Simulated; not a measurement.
**Single-point calculation, with input and output: YbSi₁₅C₁₆ (charge −1) (part 1 of 4)**

YbSi₁₅C₁₆ (defect cell, 32 atoms in the cell, total charge −1), computed with DFT PBE+U, scalar-relativistic, plane waves, PAW, Ueff = 6 eV on Yb f, spin-polarised.

The structure derives from a Materials Project entry. It belongs to a series of runs on one base structure; here: search for the state of the open shells. Figures and captions count atoms from 1; the log counts them from 0 in places.

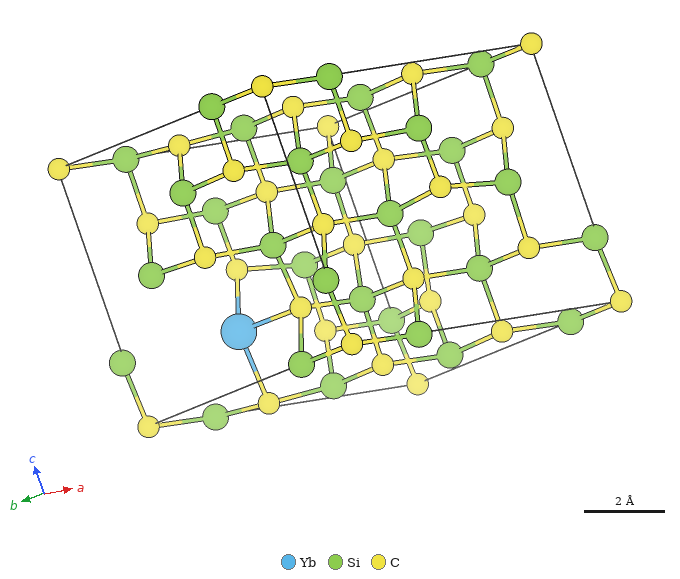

The structure as given in the input (ball-and-stick view of the cell of the calculation, seen at an oblique angle). An atom can appear more than once, as a periodic image. Near neighbours in the periodic cell (some may lie outside the picture): Yb has 4 C at 2.18 to 2.20 Å; Si has 4 C at 1.83 to 1.91 Å; C has 3 Si at 1.83 to 1.86 Å and 1 Yb at 2.18 to 2.20 Å; C has 4 Si at 1.87 to 1.91 Å.

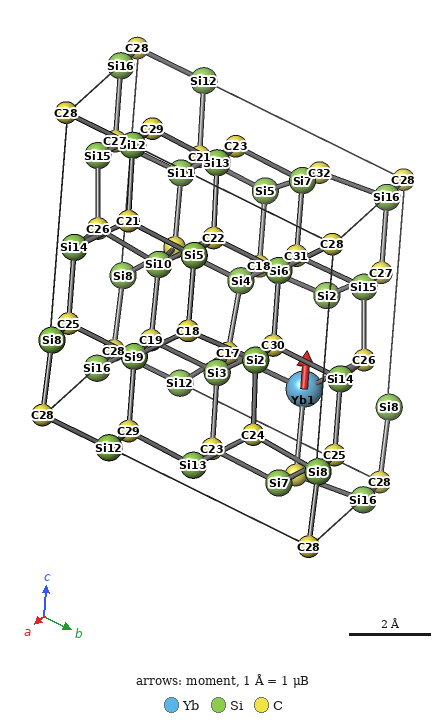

Magnetic moments of the sites as red arrows (ball-and-stick view of the cell of the calculation, seen slightly off an axis; atoms are numbered from 1 in the order of the input); small moments hardly show. The run is collinear, so the axis drawn is arbitrary. Site moments: Yb1 (0.98 μB). They are counted near the atoms and needn't add up to the moment of the cell.

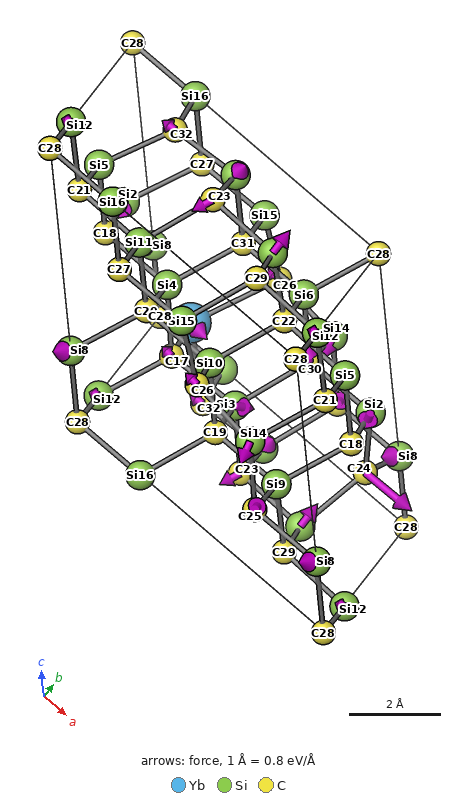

Forces on the atoms as pink arrows (ball-and-stick view of the cell of the calculation, seen slightly off an axis; atoms are numbered from 1 in the order of the input). The largest act on C24 (1.13 eV/Å); Si8 (0.55 eV/Å); Si2, Si13 (0.53 eV/Å); Yb1 (0.50 eV/Å), among others. 

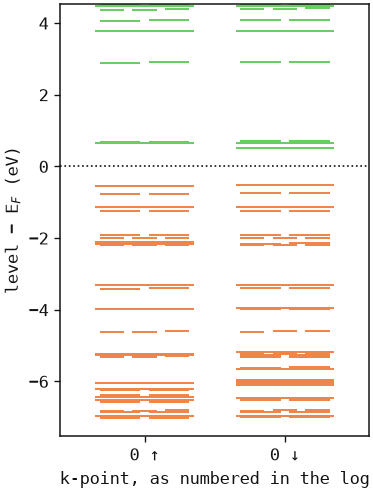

Kohn–Sham levels near the Fermi level (dotted) at the few k-points that the log prints; levels within 0.02 eV of each other stand side by side. Among these points the highest filled and lowest empty levels are 1.05 eV apart, which is the gap on the mesh.

The input that produced these results follows, with the program's output.

Input:
```yaml
crystal:
  lattice:
    - [-4.3797259396, -4.3797259396, 4.3797259396]
    - [4.3797259396, -4.3797259396, -4.3797259396]
    - [4.3797259396, 4.3797259396, 4.3797259396]
  atoms:
    - { symbol: Yb, position: [0.2353616225, 0.7511316408, 0.2499825898], spin: 1.0 }
    - { symbol: Si, position: [-0.0042708401, 0.7497942045, 0.5071566954] }
    - { symbol: Si, position: [0.5007722432, 0.4957208433, 0.2499861678] }
    - { symbol: Si, position: [0.2528371451, 0.4959239298, 0.5005866277] }
    - { symbol: Si, position: [0.0022939988, 0.4991443818, 0.7454774596] }
    - { symbol: Si, position: [0.7513518186, 0.7499599546, 0.7512905999] }
    - { symbol: Si, position: [0.501312984, 0.7499759769, -0.0044928418] }
    - { symbol: Si, position: [-0.0040894369, 0.0069705857, 0.2500063079] }
    - { symbol: Si, position: [0.7512959296, 0.2512710483, 0.250006654] }
    - { symbol: Si, position: [0.5070706825, 0.2549456593, 0.5039918308] }
    - { symbol: Si, position: [0.2500623837, 0.2486607261, 0.7487063064] }
    - { symbol: Si, position: [0.0022296404, 0.2452797807, -0.0006238837] }
    - { symbol: Si, position: [0.7386171147, 0.4926572177, -0.0071283884] }
    - { symbol: Si, position: [0.7557498928, 0.0044604769, 0.5044724538] }
    - { symbol: Si, position: [0.5068256784, 0.003703355, 0.7545264993] }
    - { symbol: Si, position: [0.2530887156, 0.0009479488, -0.003936632] }
    - { symbol: C, position: [0.2518878603, 0.4690407987, 0.2499467714] }
    - { symbol: C, position: [8.67951e-05, 0.4980016677, 0.4952782115] }
    - { symbol: C, position: [0.5038674403, 0.2478855688, 0.2500100152] }
    - { symbol: C, position: [0.2520610482, 0.2469247339, 0.5018967769] }
    - { symbol: C, position: [0.0062607731, 0.2522252774, 0.7524000991] }
    - { symbol: C, position: [0.7550706836, 0.5048817594, 0.7531053951] }
    - { symbol: C, position: [0.4941663741, 0.4974795542, -0.0025009402] }
    - { symbol: C, position: [0.945351747, 0.7496242778, 0.2500357822] }
    - { symbol: C, position: [0.7468019299, 0.0024478356, 0.2499917219] }
    - { symbol: C, position: [0.5338532773, 0.0314595943, 0.5312388541] }
    - { symbol: C, position: [0.2519606105, 0.0017650189, 0.7469309682] }
    - { symbol: C, position: [0.0001497052, -0.0049963889, -0.0019001357] }
    - { symbol: C, position: [0.754840232, 0.252737311, 0.0047475203] }
    - { symbol: C, position: [0.7466231508, 0.749970804, 0.5024861641] }
    - { symbol: C, position: [0.5038558646, 0.7498354323, 0.7475740496] }
    - { symbol: C, position: [0.2526529352, 0.7501690248, -0.0312497002] }
  host:
    lattice:
      - [0.0, 2.1898629698, 2.1898629698]
      - [2.1898629698, 0.0, 2.1898629698]
      - [2.1898629698, 2.1898629698, 0.0]
    atoms:
      - { symbol: Si, position: [0.25, 0.25, 0.25] }
      - { symbol: C, position: [0.0, 0.0, 0.0] }
total_charge: -1
basis:
  ecutwfc: 420
  xc_grid: 2
kpoints:
  mp_grid: { grid: [1, 1, 1], shift: [0.0, 0.0, 0.0] }
hamiltonian:
  xc: pbe
  hubbard: { sites: [{ species: Yb, l: f, u_eff: 6.0 }] }
scf:
  occupations: { method: gaussian, width: 0.02 }
output:
  forces: true
  stress: false
  eigenvalues: true
  populations: true
  hubbard: { sites: [{ species: Yb, l: f }] }
magnetization:
  spin_polarized: true
```

Command:
```bash
dft run input.yaml --threads 8 --pin off --max-ram 16384MiB --backend cpu --events-out ev --progress --plain --runs-dir out
```

The program's output:
```
Yb: projections on atomic orbitals take those of the free atom [Kr 4d10] 4f14 5s2 5p6 5d0 6s2, of charge +0.00 (hamiltonian.pseudopotentials.projection_atoms); the dataset's partial waves leave at most 1.5e-4 of an orbital's norm unspanned inside its sphere
Si: projections on atomic orbitals take those of the free atom [Ne] 3s2 3p2, of charge +0.00 (hamiltonian.pseudopotentials.projection_atoms); the dataset's partial waves leave at most 6.1e-8 of an orbital's norm unspanned inside its sphere
C: projections on atomic orbitals take those of the free atom [He] 2s2 2p2, of charge +0.00 (hamiltonian.pseudopotentials.projection_atoms); the dataset's partial waves leave at most 3.7e-9 of an orbital's norm unspanned inside its sphere
Engine: dft, aarch64-unknown-linux-gnu
Pseudopotentials: kind: paw
Pseudopotential: Yb, paw, valence charge 24, recommended cutoff 420 eV (normal), Yb.paw
Pseudopotential: Si, paw, valence charge 4, recommended cutoff 420 eV (normal), Si.paw
Pseudopotential: C, paw, valence charge 4, recommended cutoff 420 eV (normal), C.paw
Functional definition: PBE
  parameter kappa = 0.804
  parameter beta = 0.06672455060314922
  exchange = pbe_x(kappa = kappa, mu = beta*pi^2/3)
  correlation = pbe_c(beta = beta)
Crystal: 32 atoms, lattice volume = 336.048 Å³
Basis set: ecut = 420 eV, 6603 PW (Γ), exchange–correlation on 108×108×108 points (8 copies of the dense FFT grid, shifted against one another)
Bands: 107, of which v1, the nominal top of the filled ones, is band 75 counted from 1 (74 counted from 0)
Symmetry: 1 space group operations
Space group: P1 (ITA 1), of the structure as read, at distance tolerance 7.0e-5 Å
Magnetic group: BNS 1.1 (UNI 1), of the structure as read, at distance tolerance 7.0e-5 Å
k-points: 1
Non-local potential: Yb, projectors of the file, l = 0: 3, l = 1: 2, l = 2: 2, l = 3: 3
Non-local potential: Si, projectors of the file, l = 0: 2, l = 1: 2, l = 2: 2
Non-local potential: C, projectors of the file, l = 0: 2, l = 1: 2, l = 2: 1
PAW form: soft (Blöchl's): semilocal exchange-correlation on the pseudo side does not see the compensation charge
PAW one-centre angular grid: Yb, 590 points (default); XC on 64 Gauss nodes
PAW one-centre angular grid: Si, 110 points (default); XC on 64 Gauss nodes
PAW one-centre angular grid: C, 110 points (default); XC on 64 Gauss nodes
Initial density: superposition of atomic densities (chi_scale 0.1, normalization cell)
Starting moments: Σ|m| = 1 μB on 1 of 32 sites
Initial wavefunctions: pseudopotential atomic-orbital guess
Functional: x = pbe(κ = 0.804, μ = 0.2195149727645171), c = pbe(β = 0.06672455060314922)
```

Timing: the PBE+U single point behind this (32 atoms in its input) took 40 s of wall time on 8 threads of Arm Neoverse V2, with a peak memory of 0.63 GiB. The machine was shared, and the program was a development build.
